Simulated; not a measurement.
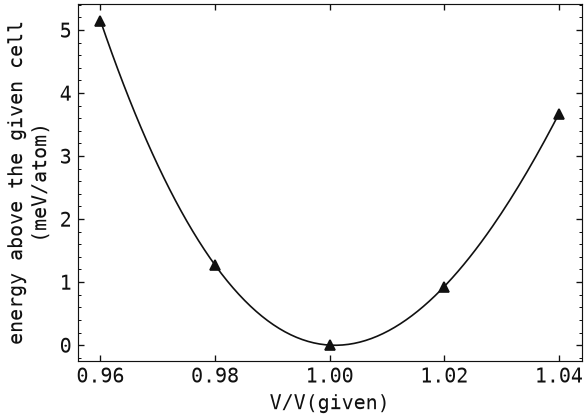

The figure shows the energy above the given cell against V/V(given).

Calculation: plane-wave density functional theory, PAW datasets, Gaussian smearing 0.05 eV: equation of state, the given zero-pressure cell scaled in volume with shape and atoms relaxed (as far as symmetry leaves them free). Level: r2SCAN with rVV10, no spin polarisation. The state reached is without moments.

> For which of these solids was it computed?
A. CdO, Fm-3m (No. 225), 12.9 Å³/atom
B. TiTe₂, P-3m1 (No. 164), 27.2 Å³/atom
C. TcB₂, P6_3/mmc (No. 194), 8.9 Å³/atom

B, TiTe₂: energy above the given cell from 0.00 meV/atom to 5.15 meV/atom. The others give: CdO, energy above the given cell from 0.00 meV/atom to 10.69 meV/atom; TcB₂, energy above the given cell from 0.00 meV/atom to 15.28 meV/atom.

For CdO, limits of the calculation: a gap on the mesh alone may be smaller or close between its points.

For TiTe₂, limits of the calculation: no spin-orbit coupling, which matters for these elements.

Cost: 15 of the runs behind this (inputs of 2 to 6 atoms) needed 1.1 to 19 s of wall time each (median 12 s), on 4 threads of Arm Neoverse V1 or Arm Neoverse V2. The hosts were shared, so the times are rough. The program was a development build.
